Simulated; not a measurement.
Start from this file.

```yaml
crystal:
  lattice:
    - [2.41541, -0.03179, -0.01419]
    - [-1.23524, 2.10547, 0.00724]
    - [-0.13769, 0.00159, 23.46802]
  atoms:
    - { symbol: C, position: [0.12802, 0.01642, 0.57491] }
    - { symbol: C, position: [0.90561, 0.98634, 0.43395] }
    - { symbol: C, position: [0.25505, 0.66978, 0.42509] }
    - { symbol: C, position: [0.71131, 0.32747, 0.56542] }
```

> What would you see if this were drawn?

The element is carbon. The cell holds four atoms. C is linked to three C at 1.23 to 1.56 Å. The contacts within bonding distance build C layers parallel to (001).

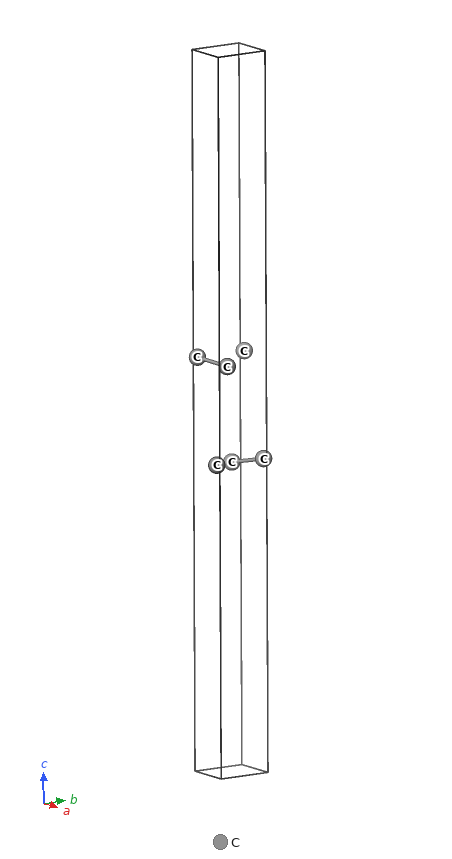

A ball-and-stick rendering, viewed slightly off an axis. The parallelepiped is the simulation cell. Colours: carbon grey.

Provenance: a structure listed in the Materials Project. The cell was then strained or its atoms displaced on purpose. It was run through an electronic-structure code as a DFT input.

At this level of theory the cell isn't at rest (compressed, at 8 GPa and force components up to 11.2 eV/Å), so its distances can differ from those at equilibrium, the more so the softer the solid.

Timing: the PBE+D3(BJ) single point behind this (4 atoms in its input) needed 44 s on one thread of Intel Xeon 6975P-C (Granite Rapids), with a peak memory of 1.2 GiB. Command: `dft run input.yaml --threads 1 --pin off --max-ram 2560MiB --backend cpu --events-out ev --progress --plain --runs-dir out`. The host was shared, so the time is rough. The program was a development build.
